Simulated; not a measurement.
The coordinates of a crystal:

```cif
data_structure
_symmetry_space_group_name_H-M 'P 1'
_symmetry_Int_Tables_number 1
_cell_length_a 3.1590
_cell_length_b 3.1590
_cell_length_c 15.4512
_cell_angle_alpha 90.000
_cell_angle_beta 90.000
_cell_angle_gamma 120.000
_cell_volume 133.53
loop_
_atom_site_label
_atom_site_type_symbol
_atom_site_fract_x
_atom_site_fract_y
_atom_site_fract_z
_atom_site_occupancy
S1 S 0.33333 0.66667 0.39799 1
S2 S 0.33333 0.66667 0.60201 1
W1 W 0.00000 0.00000 0.50000 1
```

Question: What does this file describe?

Answer: It has the composition WS$_{2}$. The cell has 3 atoms, namely 1 W, 2 S. The polyhedra are WS6 trigonal prisms; they share edges. S bonds to three W in a trigonal pyramidal arrangement at 2.41 Å. Each W atom is coordinated by six S in a trigonal prismatic arrangement at 2.41 Å. Some metal-metal contacts may not be counted. The contacts within bonding distance build WS2 layers parallel to (001).

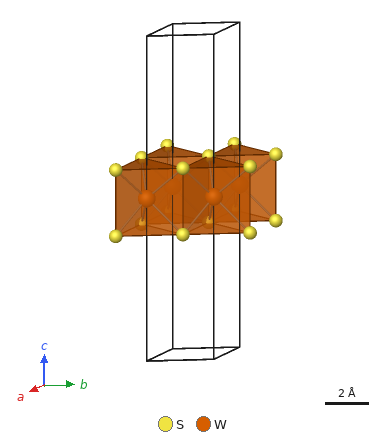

The crystal in a polyhedral representation, seen slightly off an axis. The frame is the simulation cell; atoms at its boundary are shown with their periodic copies. Some atoms of the next cells are drawn as well.

Its origin is a structure listed in the Materials Project, with elements exchanged, so it need not be a known form of the compound. Earlier steps of the study may have refined or changed the cell and positions. It was the input of a calculation with the program.

Cost: the run behind this (3 atoms in its input, 2 SCF iterations) took 11 s (wall time) on one thread of Arm Neoverse V1, with a peak memory of 0.36 GiB. Launch command: `dft run input.yaml --threads 1 --pin off --max-ram 2560MiB --backend cpu --events-out ev --progress --plain --runs-dir out`. The host was shared with other jobs. The program was a development build.
